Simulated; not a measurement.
# Fe2Si (I4/mmm): reference runs

Aim: a first look at Fe2Si with PBEsol, on the cell as given and on a disturbed one.

Everything below comes from runs of the program. Logs are shortened: lines on timing, memory, paths and dates and some standing lists are left out, and cuts for length are marked.

## 1. The structure

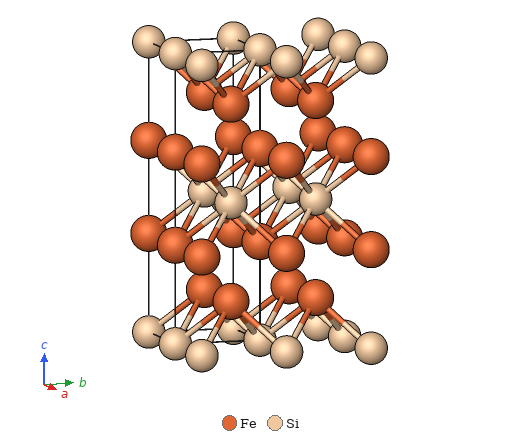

The structure, seen slightly off an axis (iron orange, silicon light orange).

The cell comes from a database or a generator and needn't be the stable form of this composition.

## 2. Single point, PBEsol, collinear spin, ferromagnetic start

File input.yaml:

```yaml
crystal:
  lattice:
    - [-1.347484, 1.347484, 4.452568]
    - [1.347484, -1.347484, 4.452568]
    - [1.347484, 1.347484, -4.452568]
  atoms:
    - { symbol: Fe, position: [0.660368, 0.660368, 0.0], spin: 3.0 }
    - { symbol: Fe, position: [0.339632, 0.339632, 0.0], spin: 3.0 }
    - { symbol: Si, position: [0.0, 0.0, 0.0] }
kpoints:
  mp_grid: { grid: [14, 14, 14] }
scf:
  occupations: { method: fermi_dirac, width: 0.05 }
hamiltonian:
  xc: pbesol
  pseudopotentials: { kind: all_electron, lapw: { basis_error: 0.001 } }
magnetization:
  spin_polarized: true
output:
  forces: true
  stress: true
  eigenvalues: true
  populations: true
```

Potentials or basis: all-electron LAPW, scalar-relativistic.

Launch:

```sh
dft run input.yaml --threads 4 --pin off --max-ram 12288MiB --backend cpu --events-out ev --progress --plain --runs-dir out
```

The log of the run:

```text
Warning: RAYON_NUM_THREADS=4 ignored (pool sized by the plan → 4); use --threads N
Fe: projections on atomic orbitals take those of the free atom 1s2 2s2 2p6 3s2 3p6 3d6 4s2, of charge +0.00 (hamiltonian.pseudopotentials.projection_atoms)
Si: projections on atomic orbitals take those of the free atom 1s2 2s2 2p6 3s2 3p2, of charge +0.00 (hamiltonian.pseudopotentials.projection_atoms)
LAPW: plane waves up to 8.968 Å⁻¹, error target 1.0e-3 eV per atom; small_component_spin mean_spin; Si in spheres of 1.138 Å, 12 of its electrons in bands, Dirac shells []; Fe in spheres of 1.243 Å, 16 of its electrons in bands, Dirac shells [] (how accurate: hamiltonian.pseudopotentials.lapw.basis_error, Limitations)
Engine: dft, x86_64-unknown-linux-gnu
Pseudopotentials: kind: all_electron
Pseudopotential: Fe, LAPW, valence charge 16, lapw/all_electron/scalar/gaussian/Fe, Koelling and Harmon's equation, gaussian nucleus
Pseudopotential: Si, LAPW, valence charge 12, lapw/all_electron/scalar/gaussian/Si, Koelling and Harmon's equation, gaussian nucleus
Functional definition: PBEsol
  exchange = pbesol_x
  correlation = pbesol_c
Crystal: 3 atoms, lattice volume = 32.338 Å³
Basis set: ecut = 306.4320721148646 eV, 385 PW (Γ), FFT grids on a1+a3, a2+a3, a3, exchange–correlation at level 2
Bands: 30, of which v1, the nominal top of the filled ones, is band 22 counted from 1 (21 counted from 0)
Symmetry: 16 space group operations
Space group: I4/mmm (ITA 139), of the structure as read, at distance tolerance 3.2e-5 Å
Magnetic group: BNS 139.531 (UNI 1191), of the structure as read, at distance tolerance 3.2e-5 Å
k-points: 244 of 2744
Non-local potential: Fe, projectors of the file, none
Non-local potential: Si, projectors of the file, none
Initial density: superposition of atomic densities (chi_scale 0.1, normalization cell)
Starting moments: Σ|m| = 6 μB on 2 of 3 sites
Initial wavefunctions: plane waves of lowest kinetic energy (no species holds an atomic orbital)
Functional: x = pbesol(κ = 0.804, μ = 0.12345679012345678), c = pbesol(β = 0.046)
iter 1 solved again at ethr=1.15e-3 eV; its pass at ethr=1.00e-1 eV (dr2=5.08e-1 eV) is discarded
SCF iter   1: F=—  HF=-77084.461098 eV  |F-HF|=—  |Δ(HF+E_count)|=         —  Δρ=6.63e-2 (↑5.76e-2 ↓6.63e-2)  dr2=5.08e-1  dr2_m=1.09e0  M=2.818 μB ∫|m|=3.106 μB  β_m=0.30  ethr=1.15e-3  ⟨swp⟩=2.1  Hψ=102373  notcnv=0
Mixer restart at iter 1: flushing history
preconditioner: auto → Kerker (q_TF=auto, 2.872 Å⁻¹)  [metal: Δε(μ)=0.003 eV  Ē_g=8.735 eV  σ=0.050 eV  W_gap=0.01  n_scr=12 (ndim 8)  ℏωp=29.2 eV  f_vac=0.000  D(μ)=2.14/eV (n_scr^D=24)]
spin=Collinear: Kerker preconditioning applied to the charge; magnetization (m = ρ↑ − ρ↓) channel mixes plain (no charge-response kernel on spin).
SCF iter   2: F=—  HF=-77084.240005 eV  |F-HF|=—  |Δ(HF+E_count)|=   2.21e-1  Δρ=4.98e-2 (↑4.22e-2 ↓4.98e-2)  dr2=3.40e-1  dr2_m=5.96e-1  M=2.699 μB ∫|m|=3.002 μB  β_m=0.65  ethr=1.15e-3  ⟨swp⟩=2.0  Hψ=43340  notcnv=0
iter 3 solved again at ethr=6.32e-5 eV; its pass at ethr=7.73e-4 eV (dr2=2.78e-2 eV) is discarded
SCF iter   3: F=—  HF=-77084.022116 eV  |F-HF|=—  |Δ(HF+E_count)|=   2.18e-1  Δρ=6.63e-3 (↑6.63e-3 ↓3.16e-3)  dr2=2.78e-2  dr2_m=1.58e-3  M=2.284 μB ∫|m|=2.591 μB  β_m=0.49  ethr=6.32e-5  ⟨swp⟩=2.0  Hψ=73731  notcnv=0
SCF iter   4: F=—  HF=-77083.978695 eV  |F-HF|=—  |Δ(HF+E_count)|=         —  Δρ=1.86e-3 (↑1.79e-3 ↓1.86e-3)  dr2=1.64e-3  dr2_m=3.86e-4  M=2.356 μB ∫|m|=2.669 μB  β_m=0.75  ethr=6.32e-5  ⟨swp⟩=2.7  Hψ=43923  notcnv=0  defer=1
the basis was enlarged: its passes take 908.4 KiB over the memory plan, 4 of 4 planned eigensolver slots
SCF iter   5: F=—  HF=-77083.982734 eV  |F-HF|=—  |Δ(HF+E_count)|=   4.04e-3  Δρ=1.06e-3 (↑1.06e-3 ↓1.01e-3)  dr2=8.09e-4  dr2_m=1.05e-4  M=2.353 μB ∫|m|=2.654 μB  β_m=0.87  ethr=3.72e-6  ⟨swp⟩=2.3  Hψ=39936  notcnv=0
SCF iter   6: F=—  HF=-77083.982867 eV  |F-HF|=—  |Δ(HF+E_count)|=   1.33e-4  Δρ=3.47e-4 (↑3.12e-4 ↓3.47e-4)  dr2=2.59e-4  dr2_m=1.40e-6  M=2.354 μB ∫|m|=2.648 μB  β_m=0.93  ethr=1.84e-6  ⟨swp⟩=2.4  Hψ=40278  notcnv=0
SCF iter   7: F=—  HF=-77083.982821 eV  |F-HF|=—  |Δ(HF+E_count)|=   4.58e-5  Δρ=1.14e-4 (↑1.14e-4 ↓7.45e-5)  dr2=2.38e-5  dr2_m=3.30e-7  M=2.351 μB ∫|m|=2.643 μB  β_m=0.86  ethr=5.88e-7  ⟨swp⟩=2.0  Hψ=39758  notcnv=0
SCF iter   8: F=—  HF=-77083.982813 eV  |F-HF|=—  |Δ(HF+E_count)|=   8.74e-6  Δρ=2.43e-5 (↑2.43e-5 ↓1.14e-5)  dr2=4.30e-7  dr2_m=4.27e-8  M=2.351 μB ∫|m|=2.642 μB  β_m=0.93  ethr=5.42e-8  ⟨swp⟩=2.0  Hψ=39755  notcnv=0
SCF iter   9: F=—  HF=-77083.982813 eV  |F-HF|=—  |Δ(HF+E_count)|=   1.72e-9  Δρ=3.58e-6 (↑3.58e-6 ↓3.11e-6)  dr2=8.80e-9  dr2_m=1.44e-9  M=2.351 μB ∫|m|=2.643 μB  β_m=0.96  ethr=9.78e-10  ⟨swp⟩=2.0  Hψ=39764  notcnv=0
SCF iter  10: F=-77083.982813 eV  HF=-77083.982813 eV  |F-HF|=5.68e-10  |Δ(HF+E_count)|=   7.17e-9  Δρ=6.95e-7 (↑6.95e-7 ↓6.50e-7)  dr2=4.24e-10  dr2_m=1.14e-11  M=2.351 μB ∫|m|=2.643 μB  ethr=2.00e-11  ⟨swp⟩=2.5  Hψ=40201  notcnv=0
SCF 1 converged in 10 iterations: F = -77083.982813 eV  dr2 = 4.24e-10
SCF converged after 10 iterations
Magnetization: 2.3508 μB (23.1754 up, 20.8246 down)
Absolute magnetization: 2.6426 μB (∫|ρ↑−ρ↓|)
Spin contamination: 0.0360 ħ² per cell (⟨S²⟩ above its minimum at these occupations)
Per-site moments (μB) at R_I (Å): [(1.2434633061615585, 1.2429626111386527), (1.2434633061615585, 1.2429626111386527), (-0.06116286530435833, 1.1384009514058508)]
Free energy (F): -77083.982813 eV
Harris-Foulkes:  -77083.982813 eV  (|F-HF|=5.68e-10)
Internal energy: -77083.965067 eV  (E = F + TS)
E sigma→0 (E₀):  -77083.973940 eV
Entropy (-TS):   -0.017745 eV (-5.915 meV/atom)
Fermi energy:    18.866654 eV
--- Per-component energies (eV) ---
  E_band       = -1022.356434
  E_kinetic    = 78043.388988
  E_xc         = -3536.820143
  E_electrostatic = -151590.533912  (all electrons and nuclei)
  E_smearing   = -0.017745  (= −TS)
  E_closure    = 0.000000  (closes the sum)
  E_atoms      = -77057.609760  (free atoms, spherical and without spin; not in F)
  Σ components = -77083.982813   (vs F -77083.982813, Δ=0.00e0)
  Basis errors (estimates in eV, not in F): energy 2.2e-4 per atom: plane waves 1.7e-4 (8.9e-5 summed), levels above the bands 5.4e-87, relativity 1.5e-8, radial functions 4.9e-5, core shells 4.4e-9; eigenvalues (radial functions only) 1.1e-6; not estimated: angular momenta, meshes, grids; target (lapw.basis_error) 1.0e-3; muffin-tin radii Si 1.138 Å, Fe 1.243 Å
--- Forces (eV/Å), atoms counted from 1 ---
  atom   1  Fe     0.00000000    -0.00000000     0.11879744
  atom   2  Fe     0.00000000     0.00000000    -0.11879744
  atom   3  Si    -0.00000000    -0.00000000     0.00000000
  max |Σ_I F_I| component: 1.39e-17 eV/Å
--- Stress (GPa, compression-positive) ---
       -8.453653      -0.000000       0.000000
       -0.000000      -8.453653      -0.000000
        0.000000      -0.000000      -8.617026
  P = ⅓ Tr σ = -8.5081 GPa (-85.081 kbar)
--- Band table (eV; the first three rows and the last of 488) ---
  k-point 0 ↑: bands = ["-115.0381", "-71.3323", "-71.3323", "-71.2948", "-68.3688", "-68.3056", "-34.6571", "-34.5483", "-34.5483", "-34.4404", "-34.4383", "-34.4383", "5.9753", "12.6319", "14.6655", "15.1854", "16.2859", "17.2347", "17.2347", "17.5887", "17.5887", "17.6892", "18.3366", "18.5435", "18.8080", "26.2375", "26.2375", "26.7488", "30.2386", "30.2386"]
  k-point 1 ↑: bands = ["-115.0381", "-71.3326", "-71.3326", "-71.2948", "-68.3662", "-68.3060", "-34.6556", "-34.5554", "-34.5549", "-34.4467", "-34.4423", "-34.4353", "6.1797", "12.7996", "14.7570", "15.2529", "16.1013", "17.0830", "17.1738", "17.1794", "17.6711", "17.7231", "18.4337", "18.7885", "18.9940", "24.7436", "25.4807", "28.7263", "29.5449", "29.6134"]
  k-point 2 ↑: bands = ["-115.0379", "-71.3334", "-71.3333", "-71.2946", "-68.3588", "-68.3072", "-34.6521", "-34.5733", "-34.5693", "-34.4692", "-34.4535", "-34.4268", "6.7804", "13.2691", "14.9785", "15.4500", "15.6382", "16.5417", "17.0196", "17.0369", "17.4526", "17.8590", "18.1445", "19.5098", "19.5900", "23.5009", "24.1097", "28.0389", "28.5068", "31.3748"]
  k-point 243 ↓: bands = ["-115.0527", "-71.3493", "-71.3493", "-71.3148", "-66.9323", "-66.8724", "-33.1888", "-33.1743", "-33.1743", "-33.0521", "-33.0521", "-33.0364", "6.6272", "10.6313", "15.5322", "15.6510", "17.6142", "17.6142", "17.7571", "19.1044", "19.5745", "19.5745", "19.8826", "19.9029", "22.6564", "24.8009", "24.8009", "26.6586", "29.2093", "33.2030"]
--- Löwdin populations: 3 sites ---
  site symbol       q [e]    m [muB]
     0     Fe     25.6876     1.2615
     1     Fe     25.6876     1.2615
     2     Si     14.2032    -0.1134
  spilling = 0.006387 (of n_electrons = 66.000000)
```

It took 28 s on 4 threads of Intel Xeon 6975P-C (Granite Rapids), shared host; peak memory 1.5 GiB.

What came out:

```yaml
Free_energy: -77083.9828 eV
Pressure: -8.5 GPa
Largest_force: 0.119 eV/Å
Band_gap_on_the_k_mesh: none (metal or under the smearing width)
Net_moment: 2.35 μB per cell
Absolute_moment: 2.64 μB per cell
Site_moments: Fe +1.24; Si -0.06 μB
```

Forces on the atoms (eV/Å):
```
Fe   0.000  0.000  0.119
Fe   0.000  0.000 -0.119
Si   0.000  0.000  0.000
```

Stress tensor (GPa, compression positive):
```
-8.45  0.00  0.00
 0.00 -8.45  0.00
 0.00  0.00 -8.62
```

Levels at points of the mesh, in eV from the Fermi level:
Spin up:
```tsv
k point	band 19	band 20	band 21	band 22	band 23	band 24	band 25	band 26	band 27	band 28
(0.00, 0.00, 0.00)	-1.63	-1.28	-1.28	-1.18	-0.53	-0.32	-0.06	7.37	7.37	7.88
(0.00, 0.00, -0.50)	-1.79	-1.45	-0.39	0.03	0.04	1.56	1.95	2.72	2.85	5.88
(0.00, -0.50, 0.00)	-2.26	-1.99	-1.99	-0.71	-0.40	0.00	0.44	3.71	6.62	8.67
(-0.50, -0.50, -0.50)	-2.13	-1.12	-0.50	-0.40	-0.40	-0.39	3.73	5.87	5.87	7.76
```
Spin down:
```tsv
k point	band 19	band 20	band 21	band 22	band 23	band 24
(0.00, 0.00, 0.00)	-0.60	-0.37	-0.37	0.17	0.67	1.03
(0.00, 0.00, -0.50)	-1.38	-0.56	1.17	1.26	1.28	2.09
(0.00, -0.50, 0.00)	-1.15	-0.91	-0.91	0.46	0.78	1.33
(-0.50, -0.50, -0.50)	-1.11	0.24	0.71	0.71	1.02	1.04
```

## 3. Single point, PBEsol, collinear spin, ferromagnetic start (atoms moved at random, drawn with an rms of 0.05 Å)

Changes to input.yaml since step 2:

```diff
@@ -6,5 +6,5 @@
   atoms:
-    - { symbol: Fe, position: [0.660368, 0.660368, 0.0], spin: 3.0 }
-    - { symbol: Fe, position: [0.339632, 0.339632, 0.0], spin: 3.0 }
-    - { symbol: Si, position: [0.0, 0.0, 0.0] }
+    - { symbol: Fe, position: [0.66286, 0.653831, -0.001052], spin: 3.0 }
+    - { symbol: Fe, position: [0.34584, 0.343532, 0.011647], spin: 3.0 }
+    - { symbol: Si, position: [0.006903, -0.006935, -0.001464] }
 kpoints:
```

Potentials or basis: all-electron LAPW, scalar-relativistic.

Launch:

```sh
dft run input.yaml --threads 4 --pin off --max-ram 12288MiB --backend cpu --events-out ev --progress --plain --runs-dir out
```

The log of the run:

```text
Warning: RAYON_NUM_THREADS=4 ignored (pool sized by the plan → 4); use --threads N
Fe: projections on atomic orbitals take those of the free atom 1s2 2s2 2p6 3s2 3p6 3d6 4s2, of charge +0.00 (hamiltonian.pseudopotentials.projection_atoms)
Si: projections on atomic orbitals take those of the free atom 1s2 2s2 2p6 3s2 3p2, of charge +0.00 (hamiltonian.pseudopotentials.projection_atoms)
LAPW: plane waves up to 9.028 Å⁻¹, error target 1.0e-3 eV per atom; small_component_spin mean_spin; Si in spheres of 1.126 Å, 12 of its electrons in bands, Dirac shells []; Fe in spheres of 1.236 Å, 16 of its electrons in bands, Dirac shells [] (how accurate: hamiltonian.pseudopotentials.lapw.basis_error, Limitations)
[... 7 set-up lines as earlier in the session ...]
[... 50 lines left out ...]
  E_atoms      = -77057.609760  (free atoms, spherical and without spin; not in F)
  Σ components = -77083.977290   (vs F -77083.977290, Δ=0.00e0)
  Basis errors (estimates in eV, not in F): energy 2.2e-4 per atom: plane waves 1.7e-4 (9.1e-5 summed), levels above the bands 2.8e-87, relativity 1.5e-8, radial functions 4.6e-5, core shells 5.2e-9; eigenvalues (radial functions only) 8.3e-7; not estimated: angular momenta, meshes, grids; target (lapw.basis_error) 1.0e-3; muffin-tin radii Si 1.126 Å, Fe 1.236 Å
--- Forces (eV/Å), atoms counted from 1 ---
  atom   1  Fe     0.07029840     0.05513595     0.22805310
  atom   2  Fe    -0.22368668    -0.03858183    -0.12867996
  atom   3  Si     0.15338777    -0.01655405    -0.09937434
  max |Σ_I F_I| component: 1.20e-6 eV/Å
--- Stress (GPa, compression-positive) ---
       -8.313220       0.003219      -0.239869
        0.003219      -8.310403      -0.046282
       -0.239869      -0.046282      -8.442853
  P = ⅓ Tr σ = -8.3555 GPa (-83.555 kbar)
--- Band table (eV; the first three rows and the last of 2752) ---
  k-point 0 ↑: bands = ["-115.0306", "-71.3247", "-71.3246", "-71.2872", "-68.3896", "-68.2917", "-34.6659", "-34.5622", "-34.5617", "-34.4430", "-34.4322", "-34.4268", "5.9718", "12.6295", "14.6695", "15.1913", "16.2650", "17.2327", "17.2384", "17.5749", "17.5782", "17.6928", "18.3094", "18.5338", "18.8332", "26.2329", "26.2354", "26.7526", "30.2330", "30.2434"]
  k-point 1 ↑: bands = ["-115.0306", "-71.3250", "-71.3248", "-71.2871", "-68.3876", "-68.2915", "-34.6643", "-34.5689", "-34.5681", "-34.4457", "-34.4369", "-34.4272", "6.1761", "12.7978", "14.7602", "15.2587", "16.0825", "17.0679", "17.1770", "17.1833", "17.6579", "17.7180", "18.4230", "18.7701", "19.0166", "24.7458", "25.4804", "28.7204", "29.5533", "29.6165"]
  k-point 2 ↑: bands = ["-115.0304", "-71.3257", "-71.3255", "-71.2869", "-68.3820", "-68.2909", "-34.6607", "-34.5860", "-34.5833", "-34.4636", "-34.4486", "-34.4230", "6.7766", "13.2688", "14.9794", "15.4542", "15.6240", "16.5315", "17.0220", "17.0376", "17.4429", "17.8459", "18.1358", "19.5189", "19.5840", "23.5045", "24.1143", "28.0415", "28.5079", "31.3717"]
  k-point 1375 ↓: bands = ["-115.0454", "-71.3418", "-71.3417", "-71.3074", "-66.9437", "-66.8705", "-33.1979", "-33.1825", "-33.1790", "-33.0547", "-33.0535", "-33.0386", "6.6216", "10.6343", "15.5306", "15.6512", "17.6053", "17.6066", "17.7448", "19.1067", "19.5680", "19.5705", "19.8752", "19.8841", "22.6658", "24.8035", "24.8074", "26.6658", "29.2079", "33.1982"]
--- Löwdin populations: 3 sites ---
  site symbol       q [e]    m [muB]
     0     Fe     25.6953     1.2061
     1     Fe     25.6798     1.3153
     2     Si     14.2036    -0.1140
  spilling = 0.006382 (of n_electrons = 66.000000)
```

Wall time 5.3 min (4 threads of Intel Xeon 6975P-C (Granite Rapids), shared host); peak memory 6 GiB.

Results:

* Free energy: -77083.9773 eV
* Pressure: -8.4 GPa
* Largest force: 0.261 eV/Å
* Band gap on the k mesh: none (metal or under the smearing width)
* Net moment: 2.35 μB per cell
* Absolute moment: 2.64 μB per cell
* Site moments: Fe +1.19, +1.30; Si -0.06 μB

Forces in eV/Å, atoms in the order of the input:
```
Fe   0.070  0.055  0.228
Fe  -0.224 -0.039 -0.129
Si   0.153 -0.017 -0.099
```

Stress tensor (GPa, compression positive):
```
-8.31  0.00 -0.24
 0.00 -8.31 -0.05
-0.24 -0.05 -8.44
```

Levels at points of the mesh, in eV from the Fermi level:
Spin up:
```csv
k point,band 20,band 21,band 22,band 23,band 24,band 25,band 26,band 27
"(0.00, 0.00, 0.00)",-1.29,-1.28,-1.17,-0.55,-0.33,-0.03,7.37,7.38
"(0.00, 0.00, -0.50)",-1.44,-0.38,0.01,0.07,1.58,1.96,2.72,2.86
"(0.00, -0.50, 0.00)",-2.05,-1.97,-0.70,-0.44,-0.02,0.48,3.70,6.72
"(0.00, -0.50, -0.50)",-2.01,-1.97,-0.73,-0.39,0.02,0.44,3.73,6.63
"(-0.50, 0.00, 0.00)",-2.01,-1.99,-0.72,-0.41,0.00,0.46,3.72,6.67
"(-0.50, 0.00, -0.50)",-2.04,-1.94,-0.74,-0.36,0.04,0.42,3.75,6.58
"(-0.50, -0.50, 0.00)",-1.44,-0.38,0.01,0.07,1.57,1.97,2.72,2.86
"(-0.50, -0.50, -0.50)",-1.11,-0.51,-0.44,-0.40,-0.36,3.75,5.88,5.88
```
Spin down:
```csv
k point,band 18,band 19,band 20,band 21,band 22,band 23,band 24,band 25
"(0.00, 0.00, 0.00)",-0.59,-0.59,-0.37,-0.37,0.18,0.64,1.06,1.09
"(0.00, 0.00, -0.50)",-1.77,-1.36,-0.55,1.18,1.25,1.30,2.09,2.29
"(0.00, -0.50, 0.00)",-1.16,-1.12,-0.99,-0.88,0.47,0.74,1.31,1.71
"(0.00, -0.50, -0.50)",-1.18,-1.13,-0.92,-0.89,0.45,0.79,1.35,1.68
"(-0.50, 0.00, 0.00)",-1.17,-1.13,-0.94,-0.90,0.46,0.76,1.33,1.69
"(-0.50, 0.00, -0.50)",-1.18,-1.13,-0.95,-0.86,0.44,0.82,1.37,1.66
"(-0.50, -0.50, 0.00)",-1.77,-1.36,-0.55,1.18,1.25,1.30,2.08,2.31
"(-0.50, -0.50, -0.50)",-1.25,-1.12,0.25,0.71,0.71,1.02,1.02,3.81
```
